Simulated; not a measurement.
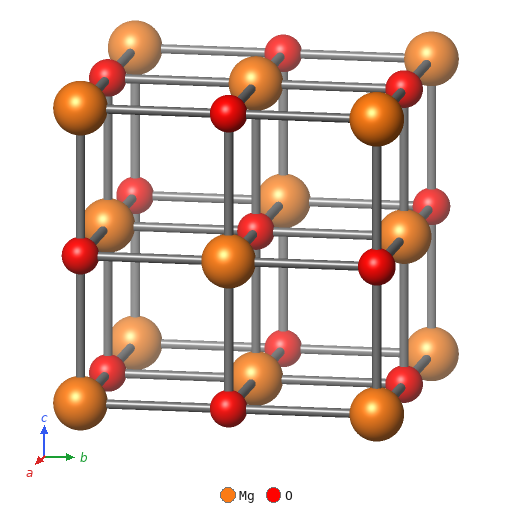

System: MgO, space group Fm-3m (No. 225). The picture shows the cell.

The given structure:
```xyz
8
Lattice="4.2538 0.0000 0.0000 0.0000 -4.2538 0.0000 0.0000 0.0000 -4.2538" Properties=species:S:1:pos:R:3 pbc="T T T"
Mg    0.0000    0.0000    0.0000
Mg    2.1269   -2.1269    0.0000
Mg    2.1269    0.0000   -2.1269
Mg    0.0000   -2.1269   -2.1269
O     2.1269    0.0000    0.0000
O     0.0000   -2.1269    0.0000
O     0.0000    0.0000   -2.1269
O     2.1269   -2.1269   -2.1269
```

Calculation: one atom of a crystal moved along a line, all else fixed, by plane-wave density functional theory with PAW datasets, free energies less that of the undisturbed cell; scalar-relativistic. Level: PBE, no spin polarisation.

```json
{"setting": "wave cutoff", "value": "420 eV"}
{"setting": "k mesh", "value": "6×6×6"}
{"setting": "occupations", "value": "Gaussian"}
{"setting": "smearing width", "value": "0.05 eV"}
{"setting": "k shift", "value": "(0, 0, 0) (mesh steps)"}
{"setting": "start", "value": "relaxed"}
{"setting": "moved atom", "value": "5"}
{"setting": "direction", "value": "(-1, 0, 0) (Cartesian unit vector)"}
```

The points at displacement −0.15, −0.05, 0.1 and 0.2 follow from computed ones by symmetry.

Predict the energy change and force along the direction (sum over moved atoms) against displacement. The displacement takes the values −0.200, −0.150, −0.100, −0.050, 0.000, 0.025, 0.050, 0.075, 0.100, 0.125, 0.150, 0.175, 0.200 Å.

The energy rises on both sides of the starting structure, which is therefore the lowest of these points. The energy change is 0.2134 eV/cell at displacement −0.200 Å and 0.2134 eV/cell at 0.200 Å; the lowest computed point is at displacement 0.000 Å (0.0000 eV/cell), in a single well. The force along the direction (sum over moved atoms) falls from 2.28 eV/Å at displacement −0.200 Å to −2.28 eV/Å at 0.200 Å, and changes sign near 0.000 Å. The harmonic force constant k (E = k x²/2 near the start) is 9.98 eV/Å².

```csv
displacement (Å),energy change (eV/cell),force along the direction (sum over moved atoms) (eV/Å)
-0.200,0.2134,2.28
-0.150,0.1166,1.61
-0.100,0.0507,1.03
-0.050,0.0125,0.50
0.000,0.0000,0.00
0.025,0.0031,-0.25
0.050,0.0125,-0.50
0.075,0.0283,-0.76
0.100,0.0507,-1.03
0.125,0.0800,-1.31
0.150,0.1166,-1.61
0.175,0.1609,-1.93
0.200,0.2134,-2.28
```

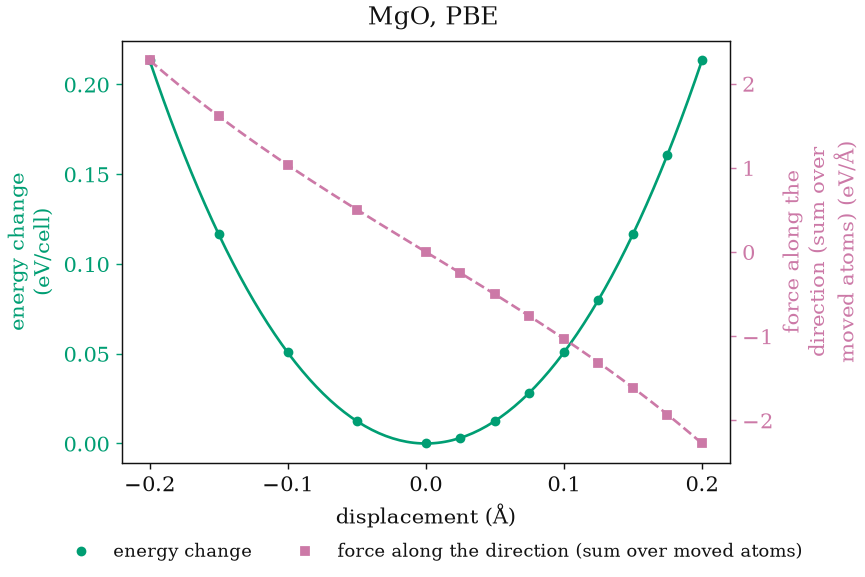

Cost: 9 of the runs behind this (PBE single point; inputs of 8 atoms) took 7.1 to 22 s of wall time each (median 15 s), on one thread of Arm Neoverse N1. Launch command: `dft run input.yaml --threads 1 --pin off --max-ram 2560MiB --backend cpu --events-out ev --progress --plain --runs-dir out`. The hosts were shared, so the times are rough. The program was a development build.
